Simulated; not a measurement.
# Calculations on ScAl

### Relaxation

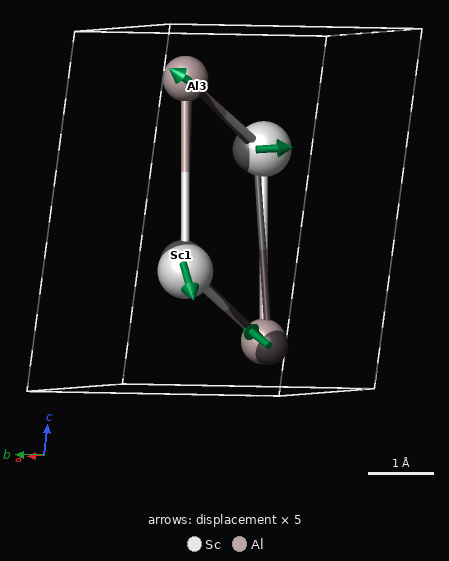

A relaxation of a crystal of ScAl (set up in P1). The starting structure is drawn faded, the final one solid; green arrows show the displacements, magnified 5 times.

The picture is a ball-and-stick view of the cell of the calculation, reduced to other axes, seen from a free direction. Lengths and directions refer to the drawn axes.

Case: all atoms moved at random, sigma 0.1 Å for each component; relaxed back.

Computed with DFT r2SCAN, scalar-relativistic, plane waves, PAW.

Input
```yaml
crystal:
  lattice:
    - [1.6840203598, -5.5187135412, 0.0]
    - [1.6840203598, 5.5187135412, 0.0]
    - [0.0, 0.0, 4.3405568767]
  atoms:
    - { symbol: Sc, position: [0.8539888908, 0.1955324171, 0.2510480646] }
    - { symbol: Sc, position: [0.1706898507, 0.8490380242, 0.7241771295] }
    - { symbol: Al, position: [0.5733026943, 0.4264678348, 0.2666572299] }
    - { symbol: Al, position: [0.4020185643, 0.5289617239, 0.758117576] }
basis:
  ecutwfc: 500
kpoints:
  mp_grid: { grid: [10, 10, 8] }
hamiltonian:
  xc: r2scan
scf:
  occupations: { method: gaussian, width: 0.15 }
output:
  forces: true
  stress: true
  eigenvalues: true
relax:
  adjacent_minimum: "off"
  f_tol: 0.01
  max_steps: 80
```

Run as
```bash
dft run input.yaml --threads 2 --pin off --max-ram 5120MiB --backend cpu --events-out ev --progress --plain --runs-dir out
```

Describe the change and its energy.

After 3 geometry steps the energy has fallen by 0.237 eV per cell of the calculation. The largest force component goes from 1.1 to 0.001 eV/Å. Sc1 moves most: 0.14 Å along [−3 0 −2]. Largest moves by element: Sc 0.14 Å, Al 0.14 Å. The lattice vectors keep their values. Near-neighbour distances that change, for instance: Sc1–Al4 3.130 → 2.923 Å, Sc1–Al3 3.224 → 3.046 Å, Sc1–Sc2 3.216 → 3.388 Å, Sc2–Al3 2.757 → 2.923 Å. The space group (tolerance 0.01 Å) goes from P1 (No. 1) to Cmcm (No. 63). The run took 89 s on 2 threads of AMD EPYC 9R45 96-Core Processor (Zen 5), with other jobs on the host, peak memory 1.2 GiB.

### Relaxation

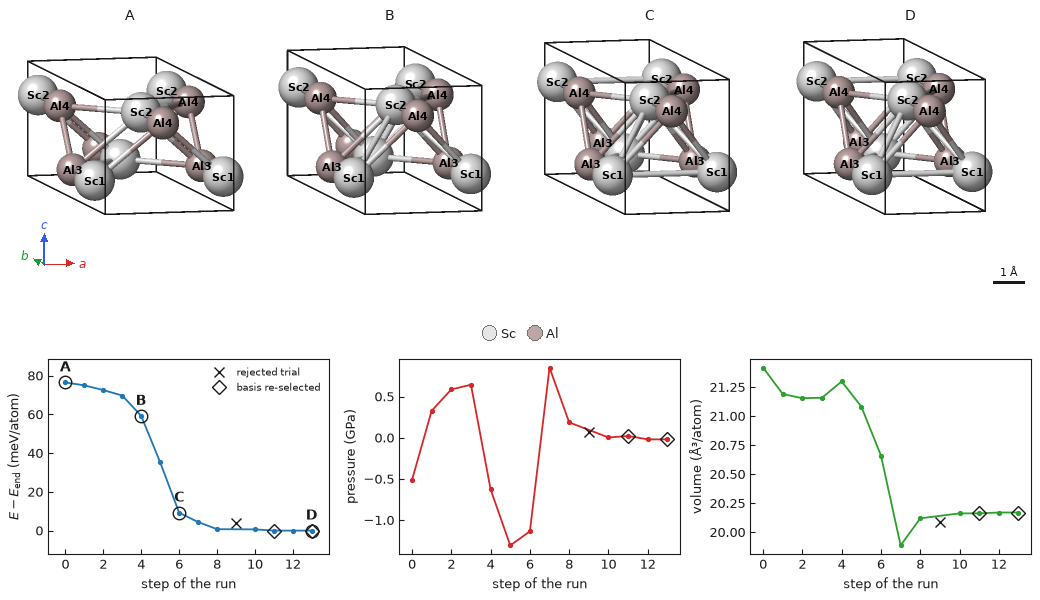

Frames of a relaxation of crystalline ScAl (set up in Cmcm), marked on the history of the run. A ball-and-stick model of the conventional cell (2 times the calculation's cell), seen slightly off an axis. Lengths and directions refer to the drawn axes.

Level of theory: DFT r2SCAN, scalar-relativistic, plane waves, PAW.

Input
```yaml
crystal:
  lattice:
    - [2.163399, -5.250219, 0.0]
    - [2.163399, 5.250219, 0.0]
    - [0.0, 0.0, 3.771292]
  atoms:
    - { symbol: Sc, position: [0.864681, 0.135319, 0.25] }
    - { symbol: Sc, position: [0.135319, 0.864681, 0.75] }
    - { symbol: Al, position: [0.584505, 0.415495, 0.25] }
    - { symbol: Al, position: [0.415495, 0.584505, 0.75] }
basis:
  ecutwfc: 500
kpoints:
  mp_grid: { grid: [10, 10, 12] }
hamiltonian:
  xc: r2scan
scf:
  occupations: { method: gaussian, width: 0.1 }
output:
  forces: true
  stress: true
  eigenvalues: true
relax:
  adjacent_minimum: "off"
  f_tol: 0.005
  max_steps: 80
  cell: { stress_tol: 0.05 }
```

Run as
```bash
dft run input.yaml --threads 2 --pin off --max-ram 5120MiB --backend cpu --events-out ev --progress --plain --runs-dir out
```

Question: Describe the path.

Answer: After 10 accepted moves (13 points after the start) the energy has fallen by 76.5 meV per atom. The largest force component goes from 0.033 to 0.0014 eV/Å. The pressure goes from −0.51 to −0.02 GPa. The line search rejected the trial step at point 9 of the run, counted from 0. At 2 points the geometry stayed and the basis and grid were re-selected for the new cell (energy shift of 0.6 meV per atom at most each time). The largest moves relative to the cell, 0.28 Å, are those of Sc1 and Sc2. Sc1 goes along +b. By element the largest moves are Sc 0.28 Å, Al 0.16 Å. The volume changes by −5.8 %, with a 4.327 → 3.368 Å (−22.2 %), b 10.500 → 11.037 Å (+5.1 %), c 3.771 → 4.341 Å (+15.1 %). Some distances before and after: Sc1–Sc1 4.327 → 3.368 Å, Sc1–Sc2 3.747 → 3.386 Å, Sc1–Al3 3.164 → 3.048 Å, Al3–Al4 2.589 → 2.662 Å. The space group stays Cmcm (No. 63). From step 0 to 4: Al atoms move most (0.10 Å), volume −0.6 %, energy −17.3 meV per atom. From step 4 to 6: Sc atoms move most (0.13 Å), volume −3.0 %, energy −49.9 meV per atom. From step 6 to 13: Sc atoms move most (0.05 Å), volume −2.4 %, energy −9.2 meV per atom.

### Scan

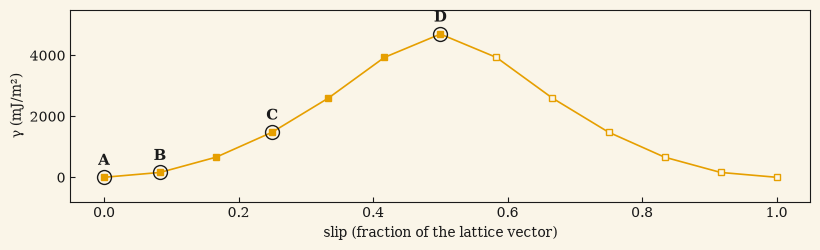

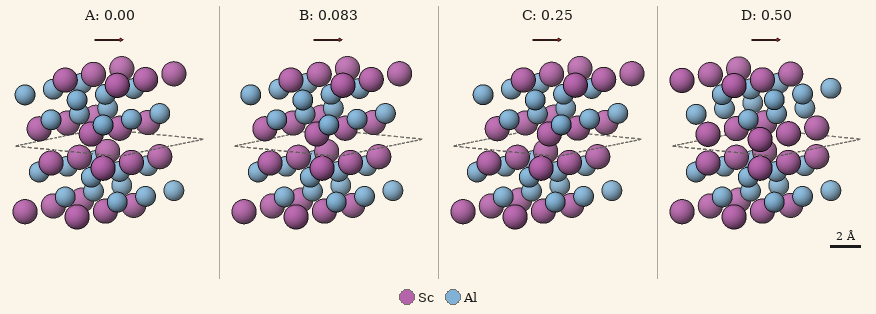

A scan of crystalline ScAl (Cmcm): the crystal above a cut along the (0 −1 0) plane of the conventional cell (between a plane of Sc below and one of Sc above, 1.98 Å apart) is slid rigidly by fractions of an in-plane lattice vector 5.49 Å long (a generalised stacking fault). One cut stands in each cell, which starts 11.0 Å high; nothing is relaxed, and the dashed outline marks the cut, the arrow on top the direction of slip. The lettered frames are marked on the plot. Hollow markers are points alike by symmetry, not computed again. Style: spheres-only. Shown: the layers on both sides of the cut, from the side, nearly along the cut plane.

Theory: DFT r2SCAN, scalar-relativistic, plane waves, PAW. (plane-wave cutoff 500 eV; k-point mesh 14 × 11 × 5; occupations gaussian; smearing width 0.15 eV; no spin polarisation). Energies (free energies at the smearing named) are counted from the relaxed crystal.

Q: Read off the main features of the energy profile.

A: The curve starts and ends at zero, since a full lattice vector restores the crystal. Its highest computed point is 4696 mJ/m² at slip 0.50, which the unstable stacking-fault energy of this rigid path equals or slightly exceeds. No local minimum shows among the points, so there is no metastable fault on this line. The path is symmetric about half-way. Relaxation across the fault would lower the values.
